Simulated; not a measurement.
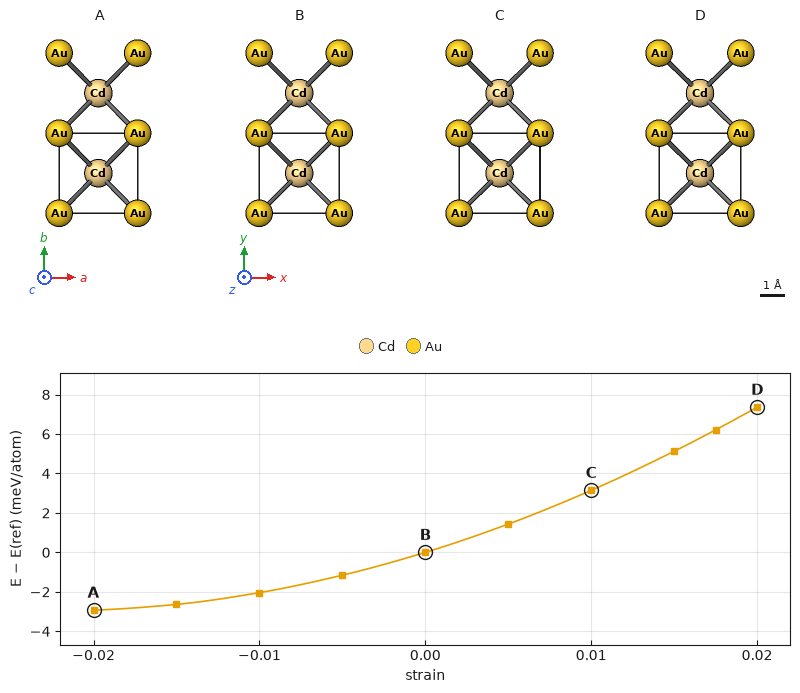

Energy scan for crystalline CdAu (Pm-3m), in which the cell is strained along x alone, with the atoms kept at their fractional coordinates. x, y and z are the Cartesian axes of the input. The lettered frames are marked on the plot. Style: ball-and-stick. Shown: the cell of the calculation, repeated 1 × 2 × 2 with one cell outlined, along the c axis.

Theory: DFT PBEsol, scalar-relativistic, plane waves, PAW. Set-up: plane-wave cutoff 420 eV; k-point mesh 14 × 14 × 14; occupations gaussian; smearing width 0.15 eV; no spin polarisation. Energies (free energies at the smearing named) are counted from the cell as listed in its source, which wasn't relaxed.

Q: What does the scan show?

A: The lowest computed point lies at the strain −0.02 (−2.9 meV/atom). The energy is still falling at the end of the range, so the minimum along this coordinate lies there or beyond. The end points stand at −2.9 meV/atom (−0.02) and 7.4 meV/atom (0.02). The unrelaxed reference is under a pressure of −2.2 GPa, which tilts the curve. The distortion takes the space group from Pm-3m to P4/mmm. At the strain −0.02 the cell of the drawing goes a 3.340 → 3.273 Å.

Time and hardware: 10 of the runs behind this (PBEsol single point; inputs of 2 atoms) took 5 to 14 s of wall time each (median 10 s), on one thread of Arm Neoverse V1 or Arm Neoverse V2. Launch command: `dft run input.yaml --threads 1 --pin off --max-ram 2560MiB --backend cpu --events-out ev --progress --plain --runs-dir out`. The hosts were shared, so the times are rough. The program was a development build.
